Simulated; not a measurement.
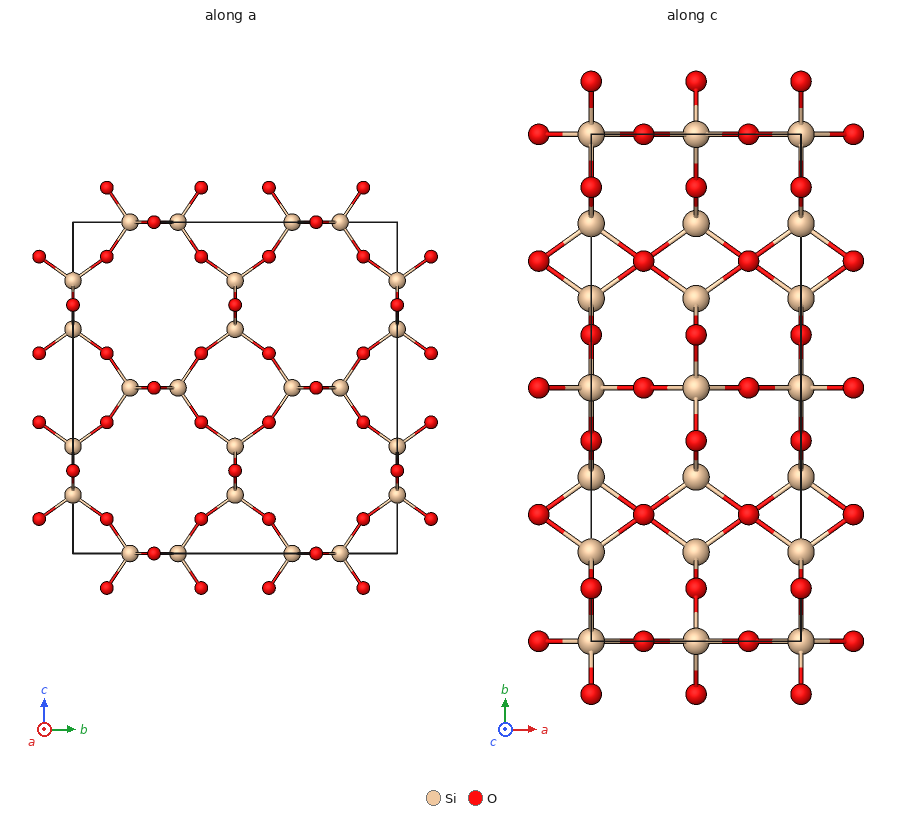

Figure: ball-and-stick view along the a axis and along the c axis. The edges of the conventional unit cell are marked. Some atoms of the next cells are drawn as well.

SiO2, space group Fmmm (No. 69), a = 5.18 Å, b = 12.51 Å, c = 12.79 Å, α = 90.00°, β = 90.00°, γ = 90.00°.

Electronic-structure method: unnamed code, DFT r2SCAN, scalar-relativistic, plane waves, PAW. Parameters: wavefunction cutoff 500 eV, k-points about 0.23 Å⁻¹ apart, Gaussian smearing of 0.02 eV, no spin polarisation.

### How large a gap does the method give, if there is one?

An insulator at this level, with a gap of 6.06 eV.

### What pressure does the calculation give for this cell?

The computed pressure is 1.3 GPa (compressed: it would expand). The stress isn't hydrostatic: its largest component is 2.3 GPa in size.

Origin of the cell: a structure listed in the Materials Project. Later steps of the study changed the cell or its atoms. It was run through an electronic-structure code as a DFT input.

The run behind this (12 atoms in its input, 3 SCF iterations) needed 49 s (wall time) on 2 threads of Intel Xeon Platinum 8488C (Sapphire Rapids), with a peak memory of 1.3 GiB. The host was shared, so the time is rough. The program was a development build.
